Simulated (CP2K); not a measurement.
# Energy of CdTe along an even scaling of the cell

System: CdTe (2 atoms in the cell).
Method: Kohn-Sham DFT of a periodic cell, LDA, GTH-PADE with UZH-TZVP basis, no spin polarisation (CP2K 2026.2).

The 6 runs differ only in the geometry, by an even scaling of the cell at fixed fractional positions. The structure derives from an entry of the Crystallography Open Database.

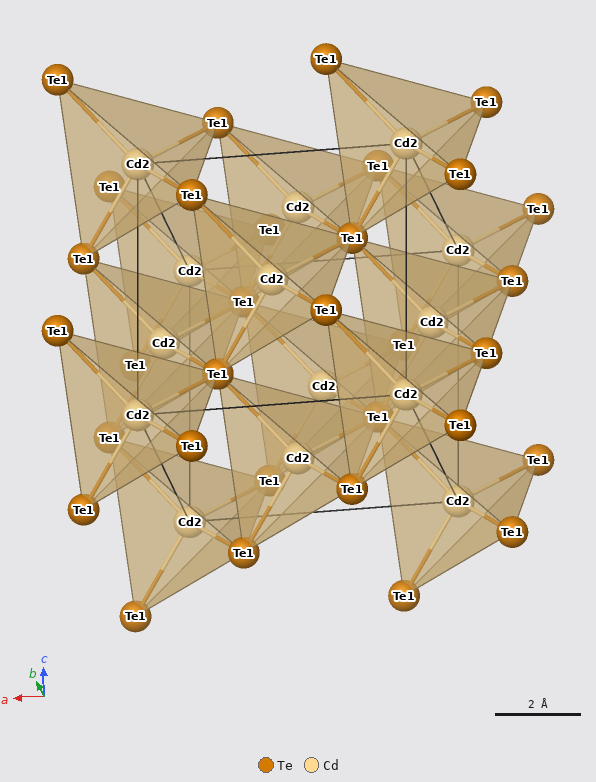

Figure 1. The structure of run 4 (polyhedral view of the cell 4 times as large as that of the calculation, set on its symmetry axes, seen at an oblique angle; polyhedra are completed across the faces of the cell; atoms are numbered from 1 in the order of the input).

### Input of run 4
```
&GLOBAL
  PROJECT cdte_eos
  RUN_TYPE ENERGY_FORCE
  PRINT_LEVEL LOW
&END GLOBAL
&FORCE_EVAL
  METHOD QS
  STRESS_TENSOR ANALYTICAL
  &DFT
    BASIS_SET_FILE_NAME BASIS_MOLOPT_UZH
    POTENTIAL_FILE_NAME GTH_POTENTIALS
    WFN_RESTART_FILE_NAME previous-RESTART.kp
    &MGRID
      CUTOFF 450
      REL_CUTOFF 60
      NGRIDS 5
    &END MGRID
    &QS
      METHOD GPW
      EPS_DEFAULT 1.0E-9
    &END QS
    &KPOINTS
      SCHEME MONKHORST-PACK 7 7 7
      GAMMA_CENTERED T
      SYMMETRY T
      SYMMETRY_BACKEND SPGLIB
    &END KPOINTS
    &SCF
      SCF_GUESS RESTART
      EPS_SCF 1.0E-6
      MAX_SCF 100
      ADDED_MOS 10
      CHOLESKY OFF
      EPS_EIGVAL 1.0E-7
      &DIAGONALIZATION ON
        ALGORITHM STANDARD
      &END DIAGONALIZATION
      &MIXING ON
        METHOD BROYDEN_MIXING
        ALPHA 0.4
        BETA 1.5
        NBUFFER 8
      &END MIXING
      &SMEAR ON
        METHOD FERMI_DIRAC
        ELECTRONIC_TEMPERATURE 300.56
      &END SMEAR
    &END SCF
    &XC
      &XC_FUNCTIONAL
        &LDA_X
        &END LDA_X
        &LDA_C_PW
        &END LDA_C_PW
      &END XC_FUNCTIONAL
    &END XC
    &PRINT
      &KPOINTS ON
      &END KPOINTS
      &MULLIKEN ON
      &END MULLIKEN
      &MO ON
        ENERGIES T
        OCCUPATION_NUMBERS T
        &EACH
          QS_SCF 0
        &END EACH
        ADD_LAST NUMERIC
      &END MO
    &END PRINT
  &END DFT
  &SUBSYS
    &CELL
      A 4.5625722592 0.0000000000 0.0000000000
      B 2.2812861296 3.9513034831 0.0000000000
      C 2.2812861296 1.3171011610 3.7253246499
      PERIODIC XYZ
    &END CELL
    &COORD
      SCALED
      Te  0.7500000000 0.7500000000 0.7500000000
      Cd  0.0000000000 0.0000000000 0.0000000000
    &END COORD
    &KIND Te
      BASIS_SET TZVP-MOLOPT-PBE-GTH-q6
      POTENTIAL GTH-PADE-q6
    &END KIND
    &KIND Cd
      BASIS_SET TZVP-MOLOPT-PBE-GTH-q12
      POTENTIAL GTH-PADE-q12
    &END KIND
    &PRINT
      &ATOMIC_COORDINATES ON
      &END ATOMIC_COORDINATES
      &CELL ON
      &END CELL
    &END PRINT
  &END SUBSYS
  &PRINT
    &FORCES ON
    &END FORCES
    &STRESS_TENSOR ON
    &END STRESS_TENSOR
  &END PRINT
&END FORCE_EVAL
```

Command:
```bash
OMP_NUM_THREADS=1 cp2k.psmp -i cdte_eos.inp -o cdte_eos.out
```

Lattice vectors (Å) and fractional positions of run 4:
```
   4.562572    0.000000    0.000000
   2.281286    3.951303    0.000000
   2.281286    1.317101    3.725325
Te  0.750000  0.750000  0.750000
Cd  0.000000  0.000000  0.000000
```

Run 2 differs from it as follows:
```diff
-      A 4.5625722592 0.0000000000 0.0000000000
-      B 2.2812861296 3.9513034831 0.0000000000
-      C 2.2812861296 1.3171011610 3.7253246499
+      A 4.4712962220 0.0000000000 0.0000000000
+      B 2.2356481110 3.8722561161 0.0000000000
+      C 2.2356481110 1.2907520387 3.6507980776
```

### Results, with one run withheld

| run | volume per atom (Å³) | free energy per atom, from the lowest run given (meV) | pressure (GPa) | gap on the mesh (eV) |
| --- | --- | --- | --- | --- |
| 1 | 30.947 | 27.18 | 4.03 | 0.85 |
| 2 | 31.605 | ? | ? | ? |
| 3 | 32.263 | 4.53 | 1.57 | 0.71 |
| 4 | 33.580 | 0.00 | −0.39 | 0.59 |
| 5 | 34.239 | 3.31 | −1.22 | 0.53 |
| 6 | 34.897 | 9.84 | −1.95 | 0.47 |

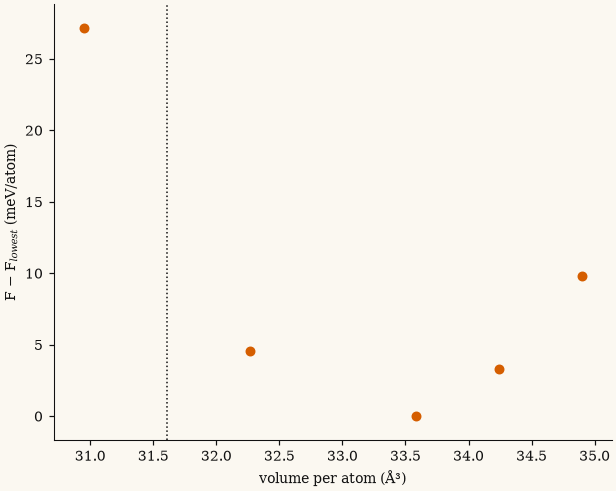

Figure 2. Free energy per atom of the runs given; the dotted line marks run 2.

What should run 2 give?

A cubic polynomial in V^(−2/3) (the Birch–Murnaghan form), fitted to the 5 runs given, misses them by at most 0.01 meV per atom. With x = V^(−2/3) − 0.09694 Å⁻², it reads F = −0.24807 + 726.56 x + 1.1645e+06 x² + 5.0005e+06 x³ (meV per atom). At run 2 it gives 13.32 meV per atom, and the run itself gives 13.34. The slope of the fit gives a pressure −dF/dV of 2.73 GPa there, and the run prints 2.73 GPa. The fit has its minimum at 33.293 Å³ per atom, where V d²F/dV² gives 46.3 GPa: the bulk modulus at this level, since symmetry fixes the shape and the positions. The gap on the mesh goes, without turning, from 0.85 eV in run 1 to 0.47 eV in run 6; run 2 has 0.78 eV. These are gaps of this functional on this mesh, which can miss the band edges; they aren't the measured gap.

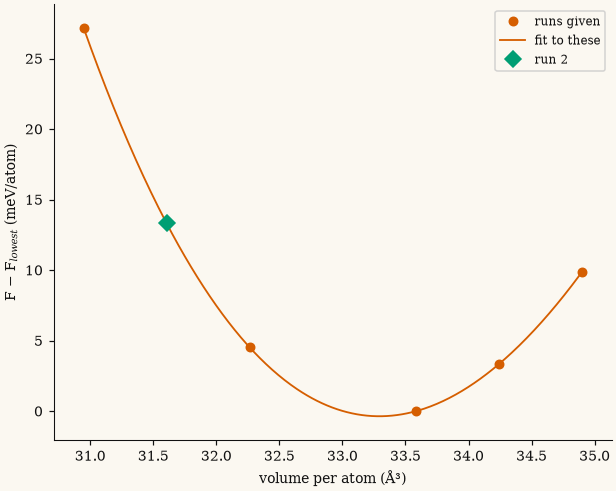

Figure 3. The fit and the withheld run.

### Some lines of the output (run 2)
```
[...]
 MO| Band gap:            0.097761 a.u.          2.660221 eV
 MO| Band gap:            0.143400 a.u.          3.902108 eV
 MO| Band gap:            0.166277 a.u.          4.524623 eV
 MO| Band gap:            0.163001 a.u.          4.435495 eV
 MO| Band gap:            0.168329 a.u.          4.580475 eV
 MO| Band gap:            0.166146 a.u.          4.521066 eV
 MO| Band gap:            0.137977 a.u.          3.754556 eV
 MO| Band gap:            0.127798 a.u.          3.477570 eV
 MO| Band gap:            0.171581 a.u.          4.668951 eV
 MO| Band gap:            0.205897 a.u.          5.602735 eV
 MO| Band gap:            0.213628 a.u.          5.813120 eV
 MO| Band gap:            0.188871 a.u.          5.139439 eV
 MO| Band gap:            0.160885 a.u.          4.377914 eV
 MO| Band gap:            0.093832 a.u.          2.553310 eV
```

Timing: 6 timed runs behind this (LDA single point; inputs of 2 atoms) took 31 to 43 s of wall time each (median 33 s), on one thread of AMD EPYC 7R43 (Zen 3). The hosts were shared with other jobs, which can slow a run.
